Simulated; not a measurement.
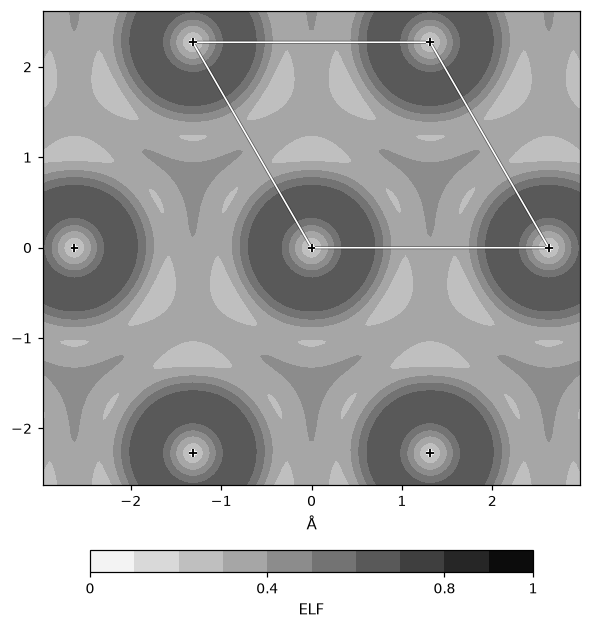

The electron localisation function on a plane through atoms (crosses mark nuclei in the plane).

Level of theory: DFT PBE, scalar-relativistic, plane waves, PAW.

Candidates:
A. Os, a = 2.62 Å, b = 2.62 Å, c = 4.67 Å, α = 90.00°, β = 90.00°, γ = 120.00°. Space group P6₃/mmc; changed on purpose from its base cell (strain -0.040 along x and y, +0.080 along z, atoms carried along); computed pressure about 16 GPa in this cell; computed without spin polarisation.
B. MnHg, a = 3.32 Å, b = 3.32 Å, c = 3.33 Å, α = 90.00°, β = 90.00°, γ = 90.00°. Space group Pm-3m; spin-polarised.
C. CoO, a = 3.02 Å, b = 3.02 Å, c = 4.21 Å, α = 90.00°, β = 90.00°, γ = 90.00°. Space group I4/mmm; spin-polarised.

Which candidate gave the map?

Candidate A: Os on the (001) plane of the conventional cell, which holds Os. Os–Os (2.62 Å): the ELF is about 0.40 at the midpoint.

Wall-clock times with 2 atoms in the input: PBE single point, 8.5 s; PBE cell relaxation (2 runs), 87 s to 1.7 min each. They ran on one thread of various Arm Neoverse and Intel Xeon processors. Each time covers all that its run computed. The hosts were shared with other jobs. The program was a development build.
